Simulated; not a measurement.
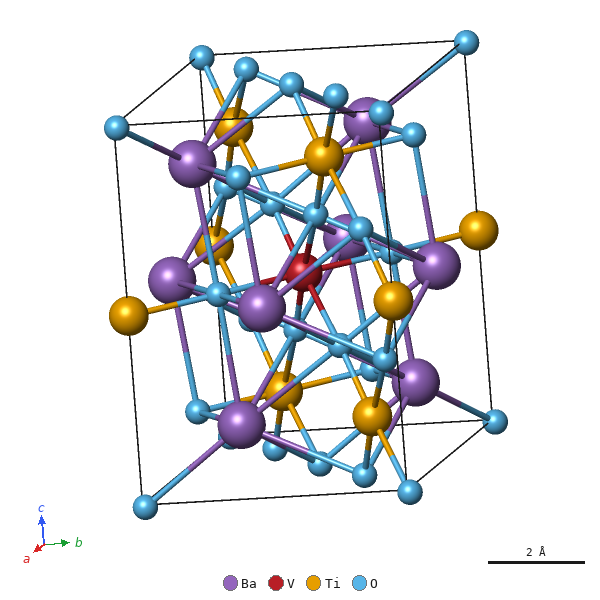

Shown here is a ball-and-stick view of the crystal, taken slightly off an axis. The edges of the supercell are marked. The host is BaTiO3, in a cell of 30 sites, and the cell is neutral.

### What defect is present?

Vanadium on a titanium site (a substitutional impurity). It is bonded to six O in a distorted octahedral arrangement at about 1.8 to 2.1 Å.

Results below were computed with an electronic-structure code, DFT PBEsol, scalar-relativistic, plane waves, PAW; the settings were plane waves up to 420 eV, k-grid 2×2×2, Gaussian smearing of 0.02 eV, collinear spins.

### Does a spin moment come with the defect?

Yes, a net moment of 1.0 μB per cell in this solution.

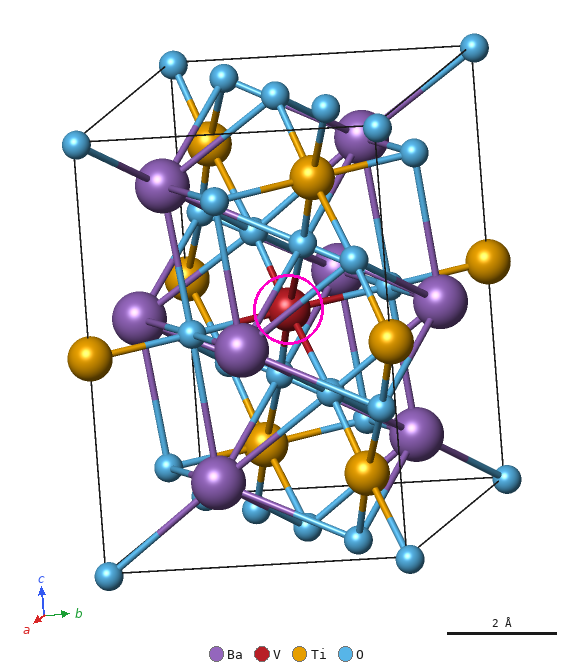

The same cell with a ring at the defect's site.

The atoms were relaxed in the host's cell with the program, DFT PBEsol, scalar-relativistic, plane waves, PAW.

The PBEsol relaxation behind this (30 atoms in its input) took 1.9 min of wall time on 8 threads of Arm Neoverse V1, with a peak memory of 1.8 GiB. The machine was shared with other jobs. The program was a development build.
